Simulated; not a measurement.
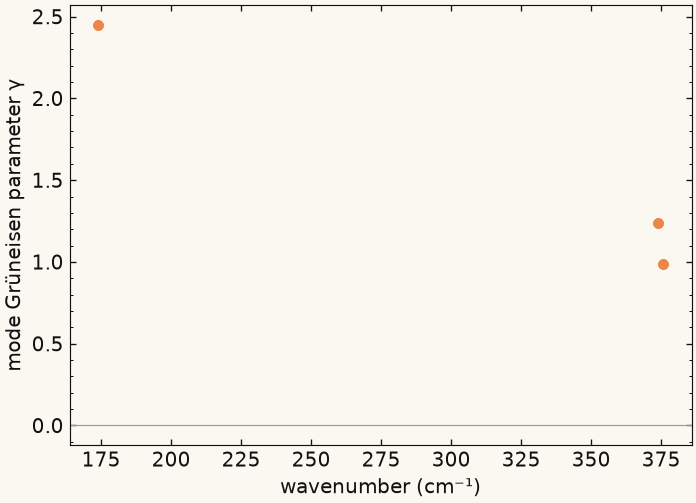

The plot gives the computed mode Grüneisen parameters against frequency for Li₃Au, space group Fm-3m (No. 225).

Structure:
```yaml
crystal:
  lattice:
    - [0.00000, 3.11054, 3.11054]
    - [3.11054, 0.00000, 3.11054]
    - [3.11054, 3.11054, 0.00000]
  atoms:
    - { symbol: Li, position: [0.25000, 0.25000, 0.25000] }
    - { symbol: Li, position: [0.75000, 0.75000, 0.75000] }
    - { symbol: Li, position: [0.50000, 0.50000, 0.50000] }
    - { symbol: Au, position: [0.00000, 0.00000, 0.00000] }
```

Method: mode Grüneisen parameters, minus d ln(frequency) over d ln(volume), from cells at 0.98 and 1.02 times the rest volume with shape and atoms relaxed, modes matched by rank; plane waves with PAW datasets, Γ-centred k mesh. Level: PBEsol, no spin polarisation.

```csv
setting,value
wave cutoff,420 eV
k mesh,12×12×12
occupations,Fermi–Dirac
smearing width,0.15 eV
phonon method,linear response
q mesh,1×1×1
```

What range do the mode Grüneisen parameters cover, and does any mode soften under pressure?

They run from 0.99 to 2.45; none is negative, so every mode shown stiffens under compression.

Keep in mind: metal sensitive to the k mesh.

Wall times: PBEsol single point (2 runs, 4 atoms), 3.9 to 6.1 s each; PBEsol cell relaxation (4 atoms), 21 s; PBEsol phonon run (3 runs), 67 s to 1.9 min each. They ran on one thread of Arm Neoverse N1 or Arm Neoverse V1. The times give a sense of scale, and aren't a controlled comparison. The hosts were shared with other jobs. The program was a development build.
